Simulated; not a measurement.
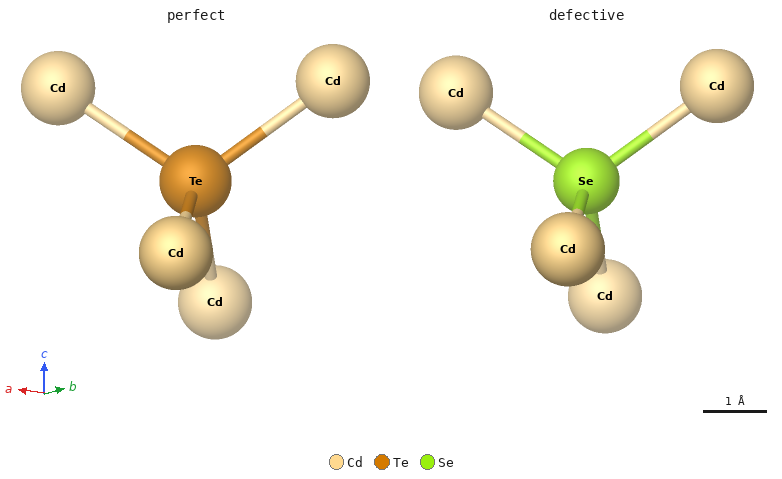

Left: perfect CdTe. Right: the same region with one point defect, after relaxing the atoms in a supercell of 54 sites. Style: ball-and-stick. Shown: the atoms within 3.8 Å of one point, from a free direction.

All numbers below come from an electronic-structure code, DFT, PBE, plane-wave PAW, default files, scalar-relativistic, frozen cores. Set-up: plane-wave cutoff 420 eV; k-point mesh 2 × 2 × 2; occupations fermi dirac; smearing width 0.01 eV; no spin polarisation. The axes drawn are those of the host's conventional cell.

> Which defect is it?

A tellurium atom is replaced by selenium.

The charge state of the cell is 0.

> How does the lattice respond?

In the host the Te atom has 4 Cd at 2.72 Å; the Se atom ends with 4 Cd at 2.58 Å. Of the host's atoms, a cadmium atom moves furthest from its site, by 0.14 Å. Relaxing the atoms from the host's sites lowers the energy by 0.23 eV.

The run behind this (54 atoms in its input) took 3.3 min of wall time on 4 threads of AMD EPYC 9R14 (Zen 4), with a peak memory of 5.9 GiB. The machine was shared, so the time is rough. The program was a development build.
